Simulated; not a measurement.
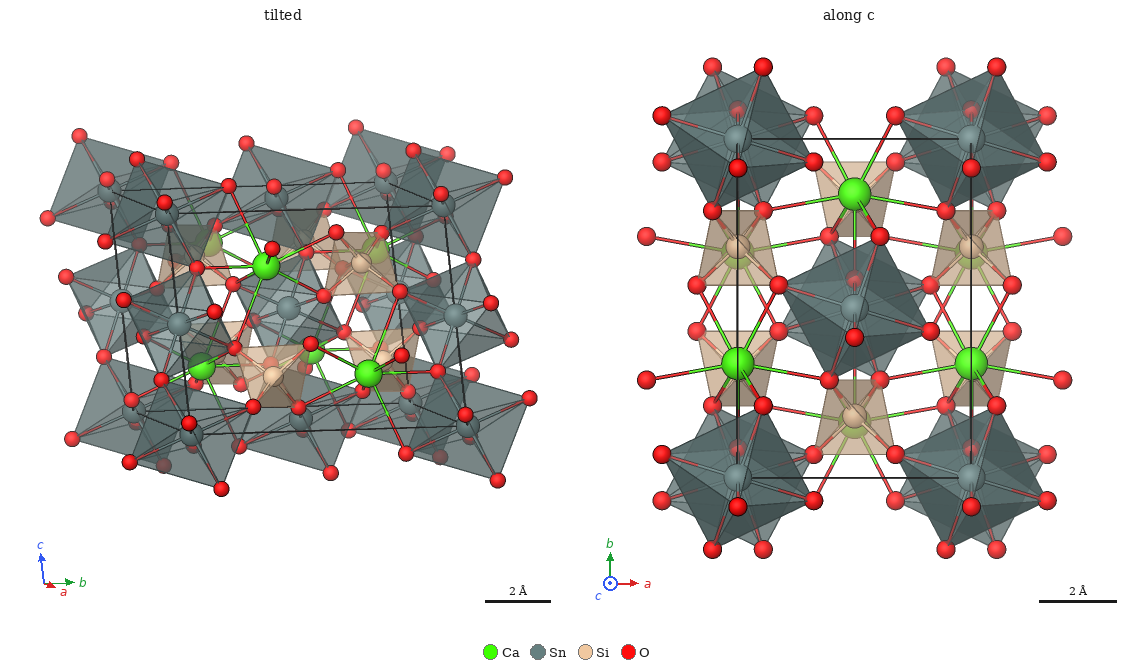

View slightly off an axis and along the c axis, drawn as a polyhedral model. The parallelepiped is the conventional unit cell. A few atoms beyond the faces are included.

Edges and angles: a = 6.683 Å, b = 8.901 Å, c = 7.173 Å, α = 90.00°, β = 113.36°, γ = 90.00°.

The composition is CaSiSnO5.

Q: Give the crystal system and centring.

A: Base-centred monoclinic.

Q: Describe the environment of the Si atoms.

A: Four O in a tetrahedral arrangement at about 1.6 Å.

Q: How many neighbours does Ca have, and of what kind?

A: Each Ca has seven O at about 2.2 to 2.8 Å.

Q: What is the topology of the bonding, in broad terms?

A: The bonds build a three-dimensional framework.

Q: State the type of polyhedra and their mode of sharing.

A: The polyhedra are SiO4 tetrahedra and SnO6 octahedra; they share corners.

The initial geometry was a measured structure from the Crystallography Open Database. Earlier steps of the study may have refined or changed the cell and positions. A calculation with the program used it as input.

At this level of theory the cell isn't at rest (compressed, at 6 GPa), so its distances can differ from those at equilibrium, the more so the softer the solid.

Cost: the run behind this (16 atoms in its input) took 5 s of wall time on 2 threads of Arm Neoverse V1, with a peak memory of 0.56 GiB. The command was `dft run input.yaml --threads 2 --pin off --max-ram 5120MiB --backend cpu --events-out ev --progress --plain --runs-dir out`. The host was shared, so the time is rough. The program was a development build.
